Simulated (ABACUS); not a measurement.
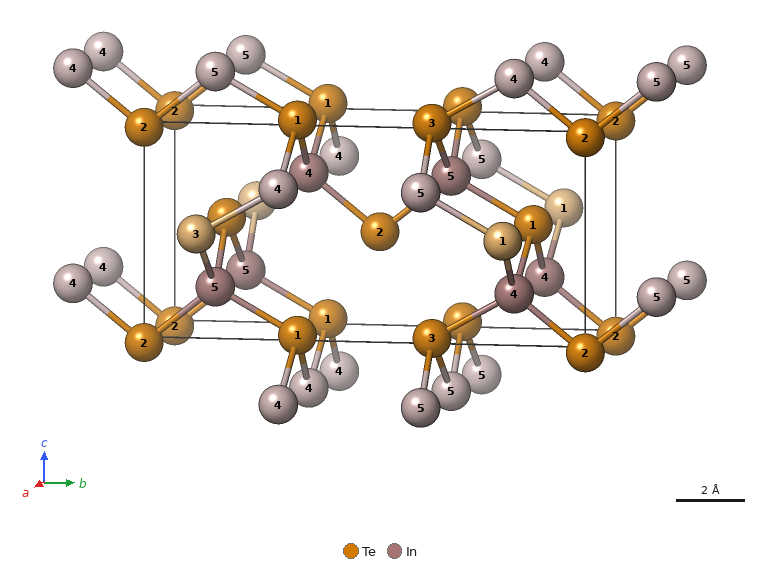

The structure as given in the input (ball-and-stick view of the cell 2 times as large as that of the calculation, set on its symmetry axes, seen slightly off an axis; neighbours outside the cell are drawn fainter; atoms are numbered from 1 in the order of the input). An atom can appear more than once, as a periodic image.

**In₂Te₃: band-structure run (part 1 of 2)**

System: In₂Te₃ (Imm2, 5 atoms in the cell).
Method: Kohn-Sham DFT of a periodic cell, PBEsol, unnamed-code NC PBE, no spin polarisation (ABACUS 3.10.1).

The structure derives from a Materials Project entry. It belongs to a series of runs on one base structure; here: bands on the converged density.

**Input file**
```
INPUT_PARAMETERS
suffix              In2Te3
calculation         nscf
basis_type          pw
pseudo_dir          ./
symmetry            -1
dft_functional      pbesol
ecutwfc             83.0
pseudo_rcut         7
nspin               1
nbands              51
ks_solver           dav
smearing_method     fd
smearing_sigma      0.00367493
scf_thr             1e-08
scf_nmax            100
mixing_type         broyden
mixing_beta         0.7
init_chg            file
pw_diag_thr         1e-07
out_band            1
kpar                4
```

**File STRU**
```
ATOMIC_SPECIES
Te 127.6000 Te.upf
In 114.8180 In.upf

LATTICE_CONSTANT
1.8897261246

LATTICE_VECTORS
-2.2370915000 6.7067840950 3.2243583125
2.2370915000 -6.7067840950 3.2243583125
2.2370915000 6.7067840950 -3.2243583125

ATOMIC_POSITIONS
Direct

Te
0.0
3
0.3709840000 0.0234335000 0.3475505000 1 1 1
0.9731835000 0.9731835000 0.0000000000 1 1 1
0.6758830000 0.0234335000 0.6524495000 1 1 1

In
0.0
2
0.0787470000 0.2400540000 0.8386930000 1 1 1
0.4013610000 0.2400540000 0.1613070000 1 1 1
```

**File KPT**
```
K_POINTS
16
Line
0.00000000 0.00000000 0.00000000 6 // G
0.27781499 -0.27781499 -0.27781499 6 // X
0.08559770 -0.47003227 -0.08559770 6 // L
0.00000000 -0.50000000 0.00000000 6 // T
-0.25000000 -0.25000000 -0.25000000 6 // W
0.00000000 0.00000000 -0.50000000 6 // R
-0.27781499 0.27781499 -0.72218501 6 // X1
-0.50000000 0.50000000 -0.50000000 6 // Z
0.00000000 0.00000000 0.00000000 6 // G
-0.30778272 -0.30778272 0.30778272 6 // Y
-0.50000000 0.00000000 0.00000000 6 // S
-0.25000000 -0.25000000 -0.25000000 1 // W
-0.08559770 -0.52996773 0.08559770 6 // L1
-0.30778272 -0.30778272 0.30778272 1 // Y
-0.69221728 0.30778272 -0.30778272 6 // Y1
-0.50000000 0.50000000 -0.50000000 1 // Z
```

Machine: 4 threads of Intel Xeon (Granite Rapids), 176 GiB of memory available, shared host.

Command:
```bash
OMP_NUM_THREADS=1 mpirun -np 4 abacus > log
```

**The program's output**
```
ABACUS v3.10.1

               Atomic-orbital Based Ab-initio Computation at UStc

 ------------------------------------------------------------------------------------

 READING GENERAL INFORMATION
                           global_out_dir = OUT.In2Te3/
                           global_in_card = INPUT
                               pseudo_dir = ./
                              orbital_dir =
                                    DSIZE = 4
                                    GSIZE = 1

 READING UNITCELL INFORMATION
                                    ntype = 2
                  lattice constant (Bohr) = 1.88973
              lattice constant (Angstrom) = 1

 READING ATOM TYPE 1
                               atom label = Te
                      L=0, number of zeta = 1
                      L=1, number of zeta = 1
                      L=2, number of zeta = 1
             number of atom for this type = 3

 READING ATOM TYPE 2
                               atom label = In
                      L=0, number of zeta = 1
                      L=1, number of zeta = 1
                      L=2, number of zeta = 1
             number of atom for this type = 2

                        TOTAL ATOM NUMBER = 5
DIRECT COORDINATES
    atom                   x                   y                   z     mag                  vx                  vy                  vz
taud_Te1            0.3709840000        0.0234335000        0.3475505000  0.0000        0.0000000000        0.0000000000        0.0000000000
taud_Te2            0.9731835000        0.9731835000        0.0000000000  0.0000        0.0000000000        0.0000000000        0.0000000000
taud_Te3            0.6758830000        0.0234335000        0.6524495000  0.0000        0.0000000000        0.0000000000        0.0000000000
taud_In1            0.0787470000        0.2400540000        0.8386930000  0.0000        0.0000000000        0.0000000000        0.0000000000
taud_In2            0.4013610000        0.2400540000        0.1613070000  0.0000        0.0000000000        0.0000000000        0.0000000000

                          Volume (Bohr^3) = 1305.86
                             Volume (A^3) = 193.509

 Lattice vectors: (Cartesian coordinate: in unit of a_0)
             -2.23709            +6.70678            +3.22436
             +2.23709            -6.70678            +3.22436
             +2.23709            +6.70678            -3.22436
 Reciprocal vectors: (Cartesian coordinate: in unit of 2 pi/a_0)
                   +0          +0.0745514            +0.15507
            +0.223504                  +0            +0.15507
            +0.223504          +0.0745514                  +0
 The esolver type has been set to : ksdft_pw

                PAO radial cut off (Bohr) = 7

 Read in pseudopotential file is Te.upf
                     pseudopotential type = NC
          exchange-correlation functional = PBE
                 nonlocal core correction = 1
                        valence electrons = 16
                                     lmax = 3
                           number of zeta = 3
                     number of projectors = 10
                           L of projector = 0
                           L of projector = 0
                           L of projector = 0
                           L of projector = 1
                           L of projector = 1
                           L of projector = 1
                           L of projector = 2
                           L of projector = 2
                           L of projector = 3
                           L of projector = 3
 XC functional updated to : pbesol
          exchange-correlation functional = PBESOL
                PAO radial cut off (Bohr) = 7

 Read in pseudopotential file is In.upf
                     pseudopotential type = NC
          exchange-correlation functional = PBE
                 nonlocal core correction = 1
                        valence electrons = 13
                                     lmax = 3
                           number of zeta = 3
                     number of projectors = 7
                           L of projector = 0
                           L of projector = 0
                           L of projector = 1
                           L of projector = 1
                           L of projector = 2
                           L of projector = 2
                           L of projector = 3
 XC functional updated to : pbesol
          exchange-correlation functional = PBESOL
     initial pseudo atomic orbital number = 45

 SETUP THE ELECTRONS NUMBER
            electron number of element Te = 16
      total electron number of element Te = 48
            electron number of element In = 13
      total electron number of element In = 26
            AUTOSET number of electrons:  = 74
                           occupied bands = 37
                                   NBANDS = 51
                                   NLOCAL = 45

%%%%%%%%%%%%%%%%%%%%%%%%%%%%%%%%%%%%%%%%%%%%%%%%%%%%%%%%%%%%%%%%%%%%%%%%%%%%%%%%%%%%%%%%%%%%%%%%%%%%%%%%%%
 Warning: the number of valence electrons in pseudopotential > 6 for Te: [Kr] 4d10 5s2 5p4
 Warning: the number of valence electrons in pseudopotential > 3 for In: [Kr] 4d10 5s2 5p1
 Pseudopotentials with additional electrons can yield (more) accurate outcomes, but may be less efficient.
 If you're confident that your chosen pseudopotential is appropriate, you can safely ignore this warning.
%%%%%%%%%%%%%%%%%%%%%%%%%%%%%%%%%%%%%%%%%%%%%%%%%%%%%%%%%%%%%%%%%%%%%%%%%%%%%%%%%%%%%%%%%%%%%%%%%%%%%%%%%%

 SETUP THE PLANE WAVE BASIS
 energy cutoff for charge/potential (unit:Ry) = 332
            fft grid for charge/potential = [ 90, 90, 90 ]
                        fft grid division = [ 1, 1, 1 ]
        big fft grid for charge/potential = [ 90, 90, 90 ]
                                     nbxx = 729000
                                     nrxx = 729000

 SETUP PLANE WAVES FOR CHARGE/POTENTIAL
                    number of plane waves = 133423
                         number of sticks = 4303

 PARALLEL PW FOR CHARGE/POTENTIAL
     PROC   COLUMNS(POT)             PW
        1           4303         133423
 --------------- sum -------------------
        1           4303         133423
                            number of |g| = 17729
                                  max |g| = 30.0303
                                  min |g| = 0

----------- Double Check Mixing Parameters Begin ------------
mixing_type: broyden
mixing_beta: 0.7
mixing_gg0: 1
mixing_gg0_min: 0.1
mixing_ndim: 8
----------- Double Check Mixing Parameters End ------------

 SETUP K-POINTS
                                    nspin = 1
                                   nkstot = 81
K-POINTS DIRECT COORDINATES
 KPOINTS    DIRECT_X    DIRECT_Y    DIRECT_Z  WEIGHT
       1  0.00000000  0.00000000  0.00000000  1.0000
       2  0.04630250 -0.04630250 -0.04630250  1.0000
       3  0.09260500 -0.09260500 -0.09260500  1.0000
       4  0.13890749 -0.13890749 -0.13890749  1.0000
       5  0.18520999 -0.18520999 -0.18520999  1.0000
       6  0.23151249 -0.23151249 -0.23151249  1.0000
       7  0.27781499 -0.27781499 -0.27781499  1.0000
       8  0.24577877 -0.30985120 -0.24577877  1.0000
       9  0.21374256 -0.34188742 -0.21374256  1.0000
      10  0.18170634 -0.37392363 -0.18170634  1.0000
      11  0.14967013 -0.40595984 -0.14967013  1.0000
      12  0.11763391 -0.43799606 -0.11763391  1.0000
      13  0.08559770 -0.47003227 -0.08559770  1.0000
      14  0.07133142 -0.47502689 -0.07133142  1.0000
      15  0.05706513 -0.48002151 -0.05706513  1.0000
      16  0.04279885 -0.48501613 -0.04279885  1.0000
      17  0.02853257 -0.49001076 -0.02853257  1.0000
      18  0.01426628 -0.49500538 -0.01426628  1.0000
      19  0.00000000 -0.50000000  0.00000000  1.0000
      20 -0.04166667 -0.45833333 -0.04166667  1.0000
      21 -0.08333333 -0.41666667 -0.08333333  1.0000
      22 -0.12500000 -0.37500000 -0.12500000  1.0000
      23 -0.16666667 -0.33333333 -0.16666667  1.0000
      24 -0.20833333 -0.29166667 -0.20833333  1.0000
      25 -0.25000000 -0.25000000 -0.25000000  1.0000
      26 -0.20833333 -0.20833333 -0.29166667  1.0000
      27 -0.16666667 -0.16666667 -0.33333333  1.0000
      28 -0.12500000 -0.12500000 -0.37500000  1.0000
      29 -0.08333333 -0.08333333 -0.41666667  1.0000
      30 -0.04166667 -0.04166667 -0.45833333  1.0000
[... 51 further k points ...]

           k-point number in this process = 21
       minimum distributed K point number = 20

[... K-POINTS CARTESIAN COORDINATES: 21 rows ...]

[... K-POINTS DIRECT COORDINATES: 21 rows ...]

 SETUP PLANE WAVES FOR WAVE FUNCTIONS
     energy cutoff for wavefunc (unit:Ry) = 83
              fft grid for wave functions = [ 90, 90, 90 ]
                    number of plane waves = 19309
                         number of sticks = 1191

 PARALLEL PW FOR WAVE FUNCTIONS
     PROC   COLUMNS(POT)             PW
        1           1191          19309
 --------------- sum -------------------
        1           1191          19309

 SETUP NONLOCAL PSEUDOPOTENTIALS IN PLANE WAVE BASIS
 Te non-local projectors:
 projector 1 L=0
 projector 2 L=0
 projector 3 L=0
 projector 4 L=1
 projector 5 L=1
 projector 6 L=1
 projector 7 L=2
 projector 8 L=2
 projector 9 L=3
 projector 10 L=3
 In non-local projectors:
 projector 1 L=0
 projector 2 L=0
 projector 3 L=1
 projector 4 L=1
 projector 5 L=2
 projector 6 L=2
 projector 7 L=3
      TOTAL NUMBER OF NONLOCAL PROJECTORS = 158

 Init Non-Local PseudoPotential table :
 Init Non-Local-Pseudopotential done.

                                     npwx = 16733

 Make real space PAO into reciprocal space.
       max mesh points in Pseudopotential = 701
     dq(describe PAO in reciprocal space) = 0.01
                                    max q = 1098

 number of pseudo atomic orbitals for Te is 3
WARNING: norm of atomic wavefunction # 2 of atomic type Te is 0.999976, renormalized
WARNING: norm of atomic wavefunction # 3 of atomic type Te is 0.998666, renormalized

 number of pseudo atomic orbitals for In is 3
WARNING: norm of atomic wavefunction # 2 of atomic type In is 0.999276, renormalized
WARNING: norm of atomic wavefunction # 3 of atomic type In is 0.977903, renormalized

 -------------------------------------------
 NONSELF-CONSISTENT
 -------------------------------------------

                                 init_chg = file
 try to read charge from file
 Read in the charge density: OUT.In2Te3//In2Te3-CHARGE-DENSITY.restart

 PW ALGORITHM --------------- ION=   1  ELEC=   1--------------------------------

 k(1/81) Iter steps (avg)=19 threshold=1e-07
 k(2/81) Iter steps (avg)=20 threshold=1e-07
 k(3/81) Iter steps (avg)=20 threshold=1e-07
 k(4/81) Iter steps (avg)=22 threshold=1e-07
 k(5/81) Iter steps (avg)=25 threshold=1e-07
 k(6/81) Iter steps (avg)=22 threshold=1e-07
 k(7/81) Iter steps (avg)=19 threshold=1e-07
 k(8/81) Iter steps (avg)=20 threshold=1e-07
 k(9/81) Iter steps (avg)=20 threshold=1e-07
 k(10/81) Iter steps (avg)=18 threshold=1e-07
 k(11/81) Iter steps (avg)=22 threshold=1e-07
 k(12/81) Iter steps (avg)=20 threshold=1e-07
 k(13/81) Iter steps (avg)=18 threshold=1e-07
 k(14/81) Iter steps (avg)=18 threshold=1e-07
 k(15/81) Iter steps (avg)=18 threshold=1e-07
 k(16/81) Iter steps (avg)=18 threshold=1e-07
 k(17/81) Iter steps (avg)=18 threshold=1e-07
 k(18/81) Iter steps (avg)=18 threshold=1e-07
 k(19/81) Iter steps (avg)=18 threshold=1e-07
 k(20/81) Iter steps (avg)=18 threshold=1e-07
 k(21/81) Iter steps (avg)=19 threshold=1e-07
[... levels at 21 k points of this process ...]

 Density error is 0.00000000000
                          Error Threshold = 1.00000000000e-07
----------------------------------------------------------
     Energy           Rydberg                 eV
----------------------------------------------------------
 E_KohnSham     -917.0661587163      -12477.3252015138
 E_KS(sigma->0) -917.0658893138      -12477.3215361048
 E_Harris       -917.0661587163      -12477.3252015138
 E_band         -76.4818469511       -1040.5889120992
 E_one_elec     -477.8791550936      -6501.8794646993
 E_Hartree      270.8029717666       3684.4634513590
 E_xc           -242.1700625068      -3294.8927351089
 E_Ewald        -467.8193740774      -6365.0091222466
 E_entropy(-TS) -0.0005388050        -0.0073308181
 E_descf        0.0000000000         0.0000000000
 E_exx          0.0000000000         0.0000000000
 E_Fermi        0.4707266559         6.4045647212
```

Run time: the ABACUS run behind this (5 atoms in its input, one SCF iteration) needed 4.1 min of wall time on 4 MPI ranks of Intel Xeon 6975P-C (Granite Rapids). The machine was shared with other jobs.
